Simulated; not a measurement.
**Single-point calculation of KBiS2**

The run: single-point calculation of KBiS2 (R-3m, 4 atoms in the cell). Method and program: DFT PBE, scalar-relativistic, plane waves, PAW, no spin polarisation.

The structure derives from an entry of the Crystallography Open Database.

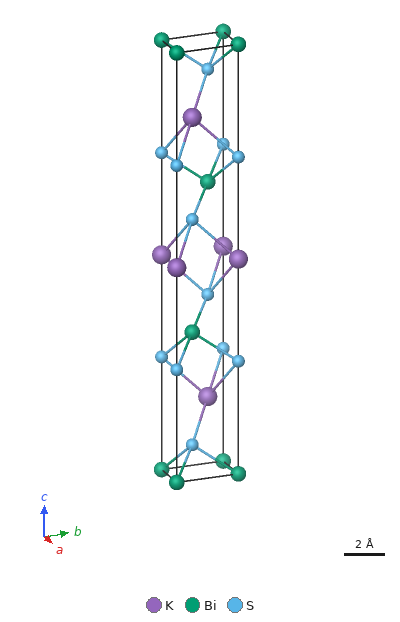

The structure as given in the input (ball-and-stick view of the cell 3 times as large as that of the calculation, set on its symmetry axes, seen slightly off an axis).

Results in brief:

- outcome: converged
- space group (tolerance 0.01 Å): R-3m (166)
- electrons treated: 36
- free energy: −15741.6953 eV
- Fermi energy: 6.522 eV
- gap on the k-point mesh: 1.48 eV
- pressure: 1.11 GPa
- largest force (length of the vector): 0.047 eV/Å
- hardware: 1 thread of Arm Neoverse V1, 24 GiB of memory available, shared host
- wall time: 33 s
- peak memory: 0.54 GiB

Remarks:

Spin–orbit coupling is left out, which matters for Bi.

Input:
```yaml
crystal:
  lattice:
    - [2.064401, 1.1918824731, 7.36347]
    - [-2.064401, 1.1918824731, 7.36347]
    - [0.0, -2.3837649461, 7.36347]
  atoms:
    - { symbol: K, position: [0.5, 0.5, 0.5] }
    - { symbol: Bi, position: [0.0, 0.0, 0.0] }
    - { symbol: S, position: [0.7377266667, 0.7377266667, 0.7377266667] }
    - { symbol: S, position: [0.2622733333, 0.2622733333, 0.2622733333] }
basis:
  ecutwfc: 420
  fft_grid_basis: typed
kpoints:
  mp_grid: { grid: [9, 9, 9] }
hamiltonian:
  xc: pbe
scf:
  occupations: { method: gaussian, width: 0.05 }
output:
  forces: true
  stress: true
  eigenvalues: true
  bader: true
  write_density: true
  volumetric_format: npy
  elf: true
```

Command:
```bash
dft run input.yaml --threads 1 --pin off --max-ram 2560MiB --backend cpu --events-out ev --progress --plain --runs-dir out
```

Log:
```
Engine: dft, aarch64-unknown-linux-gnu
Pseudopotentials: kind: paw
Pseudopotential: K, paw, valence charge 9, recommended cutoff 420 eV (normal), K.paw
Pseudopotential: Bi, paw, valence charge 15, recommended cutoff 420 eV (normal), Bi.paw
Pseudopotential: S, paw, valence charge 6, recommended cutoff 420 eV (normal), S.paw
Functional definition: PBE
  parameter kappa = 0.804
  parameter beta = 0.06672455060314922
  exchange = pbe_x(kappa = kappa, mu = beta*pi^2/3)
  correlation = pbe_c(beta = beta)
Crystal: 4 atoms, lattice volume = 108.708 Å³
Basis set: ecut = 420 eV, 2107 PW (Γ), exchange–correlation on 108×108×108 points (8 copies of the dense FFT grid, shifted against one another)
Bands: 22, of which v1, the nominal top of the filled ones, is band 18 counted from 1 (17 counted from 0)
Symmetry: 12 space group operations
Space group: R-3m (ITA 166), of the structure as read, at distance tolerance 4.8e-5 Å
k-points: 85 of 729
Non-local potential: K, projectors of the file, l = 0: 3, l = 1: 2, l = 2: 2
Non-local potential: Bi, projectors of the file, l = 0: 2, l = 1: 2, l = 2: 2, l = 3: 2
Non-local potential: S, projectors of the file, l = 0: 2, l = 1: 2, l = 2: 2
PAW form: soft (Blöchl's): semilocal exchange-correlation on the pseudo side does not see the compensation charge
PAW one-centre angular grid: K, 110 points (default); XC on 64 Gauss nodes
PAW one-centre angular grid: Bi, 590 points (default); XC on 64 Gauss nodes
PAW one-centre angular grid: S, 110 points (default); XC on 64 Gauss nodes
Initial density: superposition of atomic densities (neutral atoms: chi_scale 0, normalization atom), corrected by the library's trained network
Initial wavefunctions: pseudopotential atomic-orbital guess
Functional: x = pbe(κ = 0.804, μ = 0.2195149727645171), c = pbe(β = 0.06672455060314922)
SCF iter   1: F=—  HF=-15741.697509 eV  |F-HF|=—  |Δ(HF+E_count)|=         —  Δρ=8.47e-4  dr2=6.96e-4  ethr=1.77e-3  ⟨swp⟩=7.1  Hψ=9661  notcnv=0
preconditioner: auto → Resta (q_TF=auto, 2.269 Å⁻¹)  ε∞=3.7  [insulator: Δε(μ)=1.479 eV  Ē_g=10.607 eV  σ=0.050 eV  W_gap=1.00  n_scr=28 (ndim 8)  ℏωp=17.4 eV  f_vac=0.037  D(μ)=0.00/eV (n_scr^D=0)  ε∞_Penn≈3.7]
SCF iter   2: F=—  HF=-15741.695207 eV  |F-HF|=—  |Δ(HF+E_count)|=   2.30e-3  Δρ=4.81e-4  dr2=1.91e-4  ethr=1.93e-6  ⟨swp⟩=2.3  Hψ=4161  notcnv=0
SCF iter   3: F=—  HF=-15741.695344 eV  |F-HF|=—  |Δ(HF+E_count)|=   1.37e-4  Δρ=1.24e-4  dr2=1.72e-5  ethr=5.30e-7  ⟨swp⟩=2.0  Hψ=3315  notcnv=0
SCF iter   4: F=—  HF=-15741.695277 eV  |F-HF|=—  |Δ(HF+E_count)|=   6.69e-5  Δρ=5.34e-5  dr2=2.97e-6  ethr=4.79e-8  ⟨swp⟩=2.9  Hψ=3275  notcnv=0
SCF iter   5: F=—  HF=-15741.695279 eV  |F-HF|=—  |Δ(HF+E_count)|=   1.21e-6  Δρ=1.39e-5  dr2=3.49e-7  ethr=8.25e-9  ⟨swp⟩=2.0  Hψ=3313  notcnv=0
SCF iter   6: F=-15741.695279 eV  HF=-15741.695279 eV  |F-HF|=5.89e-9  |Δ(HF+E_count)|=   2.67e-7  Δρ=6.36e-6  dr2=4.73e-8  ethr=2.78e-10  ⟨swp⟩=6.1  Hψ=9179  notcnv=0
SCF 1 converged in 6 iterations: F = -15741.695279 eV  dr2 = 4.73e-8
  greatest PAW one-centre occupation: 0.990 electrons in one spin orbital (limit 2), on the Bi atom at site 1 (counted from 0), in its partial waves of l = 2
```

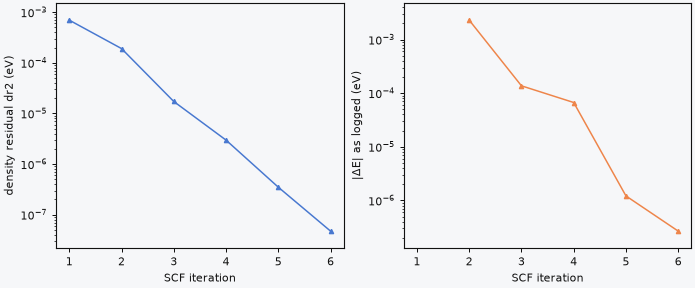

Convergence of the self-consistent field: density residual dr2 and size of the energy change against the SCF iteration. The residual falls at every step.

```
SCF converged after 6 iterations
Free energy (F): -15741.695279 eV
Harris-Foulkes:  -15741.695279 eV  (|F-HF|=5.89e-9)
Internal energy: -15741.695279 eV  (E = F + TS)
E sigma→0 (E₀):  -15741.695279 eV
Fermi energy:    6.522234 eV
--- Per-component energies (eV) ---
  E_band       = -230.631504
  E_kinetic    = 768.865797
  E_local      = -2568.545661  (includes V_loc(G=0)·N_el)
  E_nonlocal   = 632.193698
  E_hartree    = 873.543226
  E_xc         = -482.483555
  E_vxc        = -486.014398  (∫ρ·V_xc dr)
  E_paw        = -12644.799340  (= ΣΔE_a)
  E_vpaw       = -324.222160  (= ΣTr[D̂ρ^β])
  E_aug_tail   = -0.000438  (compensation charges beyond the density's cutoff)
  E_ewald      = -2320.469005
  E_smearing   = -0.000000  (= −TS)
  E_closure    = 0.000000  (closes the sum)
  Σ components = -15741.695279   (vs F -15741.695279, Δ=0.00e0)
--- Forces (eV/Å), atoms counted from 1 ---
  atom   1  K     -0.00000000     0.00000000     0.00000000
  atom   2  Bi     0.00000000     0.00000000    -0.00000000
  atom   3  S      0.00000000     0.00000000     0.04652874
  atom   4  S      0.00000000    -0.00000000    -0.04652874
  max |Σ_I F_I| component: 1.15e-31 eV/Å
--- Stress (GPa, compression-positive) ---
        1.072718       0.000000       0.000000
        0.000000       1.072718       0.000000
        0.000000       0.000000       1.185936
  P = ⅓ Tr σ = 1.1105 GPa (11.105 kbar)
--- Band table (eV; the first three rows and the last of 85) ---
  k-point 0: bands = ["-23.2111", "-16.4797", "-16.4651", "-16.4651", "-16.4578", "-16.4578", "-7.2239", "-6.9354", "-6.6650", "-6.6650", "-5.1197", "-1.9727", "4.6275", "4.6275", "4.7622", "4.9147", "5.0483", "5.0483", "7.4113", "8.8773", "8.8773", "10.8281"]
  k-point 1: bands = ["-23.2092", "-16.4781", "-16.4661", "-16.4619", "-16.4598", "-16.4582", "-7.1452", "-6.9016", "-6.6707", "-6.6661", "-5.1060", "-2.0923", "3.7860", "4.3570", "4.5138", "4.9393", "5.1419", "5.5372", "7.8861", "8.6506", "9.0436", "11.1115"]
  k-point 2: bands = ["-23.2043", "-16.4768", "-16.4686", "-16.4620", "-16.4596", "-16.4534", "-6.9796", "-6.8495", "-6.6851", "-6.5638", "-5.0654", "-2.4724", "3.0457", "3.8390", "3.9134", "4.8464", "5.1771", "5.7237", "8.2236", "9.3274", "9.3912", "11.3203"]
  k-point 84: bands = ["-23.2092", "-16.4781", "-16.4661", "-16.4619", "-16.4598", "-16.4582", "-7.3766", "-6.7072", "-6.6707", "-6.4346", "-5.3724", "-1.9903", "4.0052", "4.2906", "4.3521", "4.6824", "5.1585", "5.6801", "7.8227", "8.9284", "8.9557", "10.8871"]
--- Bader charges: 4 sites ---
  site symbol  charge [e]  shift [e]
     0      K      0.7890     0.0000
     1     Bi      1.3066     0.0000
     2      S     -1.0478     0.0000
     3      S     -1.0478     0.0000
  estimated error of the sums over rays = 4.4e-4 e
```

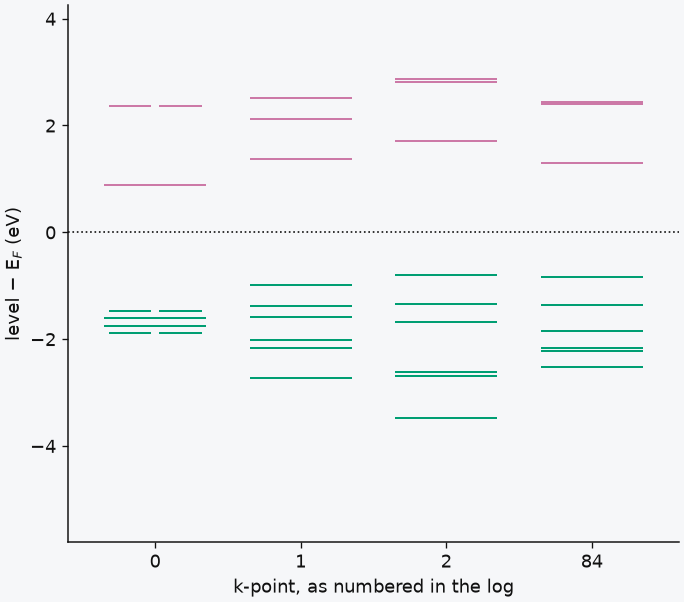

Kohn–Sham levels near the Fermi level (dotted) at the few k-points that the log prints; levels within 0.02 eV of each other stand side by side. Among these points the highest filled and lowest empty levels are 1.69 eV apart; the gap on the full mesh, 1.48 eV, has an edge at a point that isn't printed.
